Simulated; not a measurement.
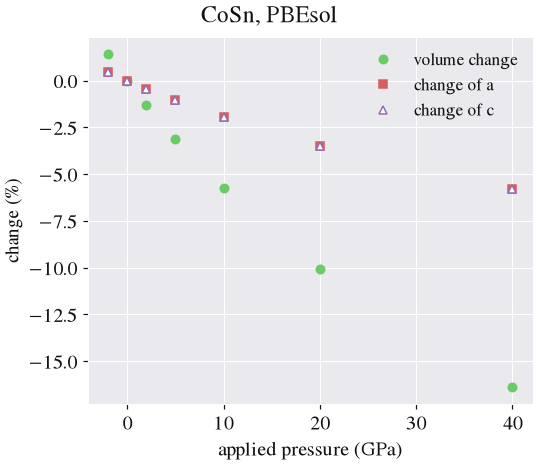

The picture above shows the volume change, change of a and change of c against applied pressure for CoSn, space group P6/mmm (No. 191).

Cell as given: a = 5.220 Å, b = 5.220 Å, c = 4.168 Å, α = 90.00°, β = 90.00°, γ = 120.00°; 6 atoms.

Computed with an electronic-structure code: volume, enthalpy and cell of a crystal along a series of hydrostatic pressures at zero temperature, keeping its symmetry; changes are against the given cell; the k mesh follows the cell and the gap; plane waves with PAW datasets, Γ-centred k mesh. Level: PBEsol, no spin polarisation.

- wave cutoff: 420 eV
- occupations: Gaussian
- k mesh at zero pressure: 12×12×8
- smearing width at zero pressure: 0.1 eV

The change of b equals the change of a.

Give the values behind the plot as a table.

| applied pressure (GPa) | volume change (%) | change of a (%) | change of c (%) |
| --- | --- | --- | --- |
| −2 | 1.42 | 0.47 | 0.47 |
| 0 | 0.00 | 0.00 | 0.00 |
| 2 | −1.33 | −0.44 | −0.45 |
| 5 | −3.12 | −1.05 | −1.06 |
| 10 | −5.76 | −1.95 | −1.97 |
| 20 | −10.09 | −3.48 | −3.50 |
| 40 | −16.39 | −5.79 | −5.80 |

Note: no spin polarisation, a magnetic state may lie lower.

Run times: 7 timed runs behind this (inputs of 6 atoms) took 22 to 65 s of wall time each (median 50 s), on 1 to 2 threads of AMD EPYC 9R45 (Zen 5) or Intel Xeon 6975P-C (Granite Rapids). Among them: PBEsol cell relaxation, 22 s on 2 threads. The hosts were shared with other jobs. The program was a development build.
